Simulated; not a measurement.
Consider Cu₃Pt.

```cif
data_structure
_symmetry_space_group_name_H-M 'P 1'
_symmetry_Int_Tables_number 1
_cell_length_a 3.6599
_cell_length_b 3.6599
_cell_length_c 3.6599
_cell_angle_alpha 90.000
_cell_angle_beta 90.000
_cell_angle_gamma 90.000
_cell_volume 49.02
loop_
_atom_site_label
_atom_site_type_symbol
_atom_site_fract_x
_atom_site_fract_y
_atom_site_fract_z
_atom_site_occupancy
Pt1 Pt 0.00000 0.00000 0.00000 1
Cu1 Cu 0.50000 0.50000 0.00000 1
Cu2 Cu 0.50000 0.00000 0.50000 1
Cu3 Cu 0.00000 0.50000 0.50000 1
```

Space group Pm-3m; computed pressure about 4 GPa in this cell.

Theory: Kohn-Sham DFT of a periodic cell, r2SCAN, built-in PAW.

**What will maps of the valence pseudo-density and electron localisation function show?**

Cu–Pt (2.59 Å): ρ at the midpoint is about 0.39 e/Å³; the ELF is about 0.30 at the midpoint: no localised pair shows between them.

**Does the calculation make it a metal, or give it a gap?**

It has no gap at the Fermi level at this level of theory.

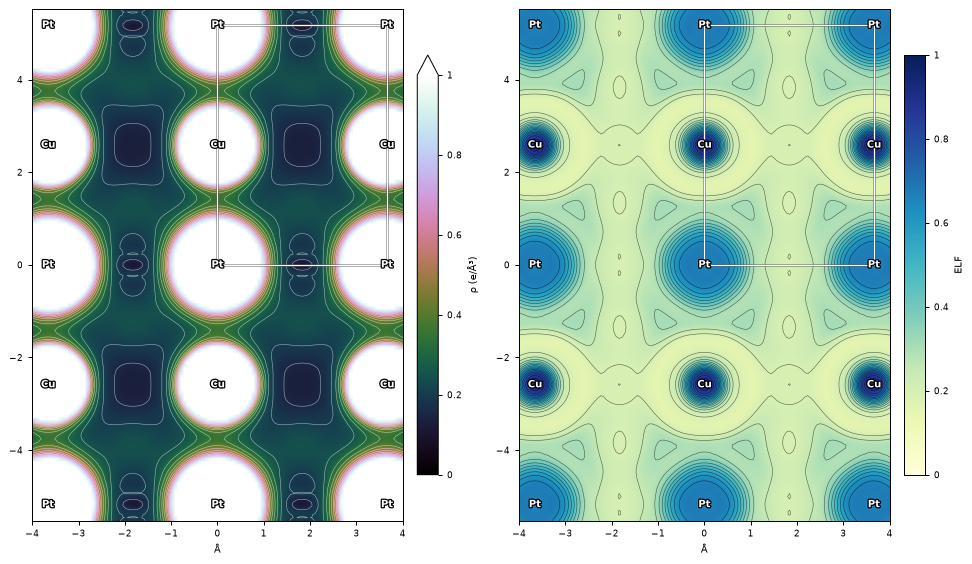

Computed valence pseudo-density and electron localisation function on the (101) plane of the conventional cell, in this order. 

Cost: the r2SCAN single point behind this (4 atoms in its input) took 4.3 s of wall time on 2 threads of Arm Neoverse V2, with a peak memory of 0.44 GiB. The command was `dft run input.yaml --threads 2 --pin off --max-ram 5632MiB --backend cpu --events-out ev --progress --plain --runs-dir out`. The host was shared, and the program was a development build.
